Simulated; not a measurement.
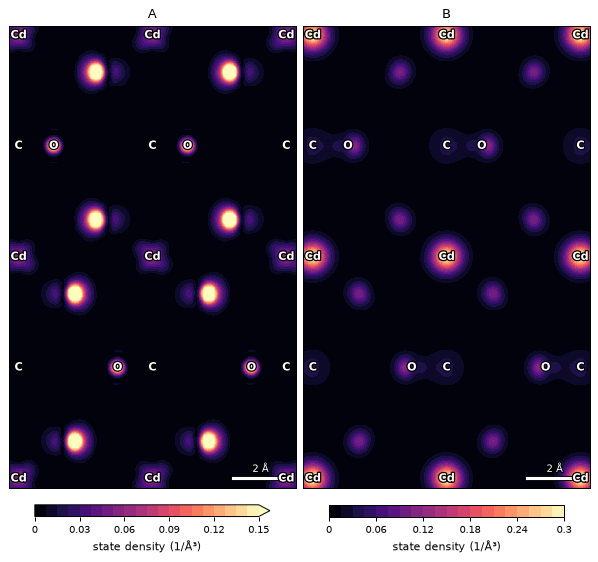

CdCO₃: densities of the states in two energy windows, on the (100) plane of the conventional cell.

Space group R-3c; the calculation finds a residual pressure of about 6 GPa at this fixed cell.

Theory: DFT PBE, scalar-relativistic, plane waves, PAW.

Core electrons are frozen (PAW), so the fields are smoothed inside the atomic spheres.

```cif
data_structure
_symmetry_space_group_name_H-M 'P 1'
_symmetry_Int_Tables_number 1
_cell_length_a 4.9204
_cell_length_b 4.9204
_cell_length_c 16.2980
_cell_angle_alpha 90.000
_cell_angle_beta 90.000
_cell_angle_gamma 120.000
_cell_volume 341.72
loop_
_atom_site_label
_atom_site_type_symbol
_atom_site_fract_x
_atom_site_fract_y
_atom_site_fract_z
_atom_site_occupancy
Cd1 Cd 0.66667 0.33333 0.83333 1
Cd2 Cd 0.00000 0.00000 0.50000 1
Cd3 Cd 0.33333 0.66667 0.16667 1
Cd4 Cd 0.66667 0.33333 0.33333 1
Cd5 Cd 0.33333 0.66667 0.66667 1
Cd6 Cd 0.00000 0.00000 0.00000 1
C1 C 0.00000 0.00000 0.75000 1
C2 C 0.66667 0.33333 0.08333 1
C3 C 0.33333 0.66667 0.41667 1
C4 C 0.66667 0.33333 0.58333 1
C5 C 0.33333 0.66667 0.91667 1
C6 C 0.00000 0.00000 0.25000 1
O1 O 0.26140 0.00000 0.75000 1
O2 O 0.92807 0.33333 0.08333 1
O3 O 0.59473 0.66667 0.41667 1
O4 O 0.00000 0.26140 0.75000 1
O5 O 0.66667 0.59473 0.08333 1
O6 O 0.33333 0.92807 0.41667 1
O7 O 0.73860 0.73860 0.75000 1
O8 O 0.40527 0.07193 0.08333 1
O9 O 0.07193 0.40527 0.41667 1
O10 O 0.73860 0.00000 0.25000 1
O11 O 0.40527 0.33333 0.58333 1
O12 O 0.07193 0.66667 0.91667 1
O13 O 0.66667 0.07193 0.58333 1
O14 O 0.33333 0.40527 0.91667 1
O15 O 0.00000 0.73860 0.25000 1
O16 O 0.92807 0.59473 0.58333 1
O17 O 0.59473 0.92807 0.91667 1
O18 O 0.26140 0.26140 0.25000 1
```

Q: Match the panels to the energy ranges (zero at the valence-band maximum): −9.0 to −4.2 eV and −0.6 to 0.0 eV.

A: Panel A: −0.6 to 0.0 eV, the top of the valence band, mainly O 2p (95 %).
Panel B: −9.0 to −4.2 eV, a separate group of bands, mainly Cd 4d (50 %) and O 2p (30 %).
The characters are Löwdin shares on a minimal set of atomic orbitals.

Of two timed runs behind this (inputs of 10 atoms), the shorter took 4.9 s of wall time and the longer 40 s, on 2 threads of Arm Neoverse V2. Launch command: `dft run input.yaml --threads 2 --pin off --max-ram 4096MiB --backend cpu --events-out ev --progress --plain --runs-dir out`. The hosts were shared, so the times are rough. The program was a development build.
